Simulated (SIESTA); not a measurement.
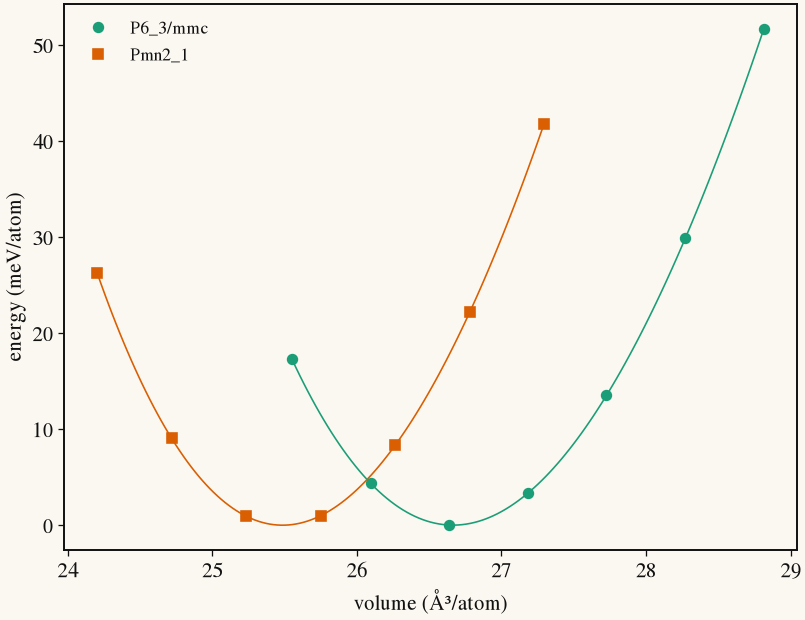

Plotted: energy against volume, with one curve for each structure, for Te₂W. Each energy curve has its own zero, so the curves don't rank the structures.

Method: DFT in numerical atomic orbitals with pseudopotentials, no spin polarisation; energies at scaled volumes of the given cell, shape and fractions fixed, counted from the fit's minimum, third-order Birch-Murnaghan fit (SIESTA 5.4.2). Level: LDA.

- occupations: Fermi–Dirac
- smearing width: 0.05 eV
- potentials: PseudoDojo 0.4 standard, converted to PSML, two zetas on semicore shells

Settings that differ: P6_3/mmc: k mesh 7×7×2; Pmn2_1: k mesh 6×4×2.

Order the curves by fitted equilibrium volume, smallest first.

Pmn2_1 25.487, P6_3/mmc 26.666 Å³/atom.

Order the curves by fitted bulk modulus, smallest first.

P6_3/mmc 110.1, Pmn2_1 118.6 GPa.

Note: mulliken charges of long orbitals; short basis over semicore shells; the atomic fractions, and in a volume scan the shape, are frozen while scaling, which makes layered, chain and framework solids too stiff.

Timing: of two timed runs behind this (LDA equation of state; inputs of 6 to 12 atoms), the shorter took 11 min of wall time and the longer 30 min, on one thread of Arm Neoverse V1 or Arm Neoverse V2. The hosts were shared with other jobs, which can slow a run.
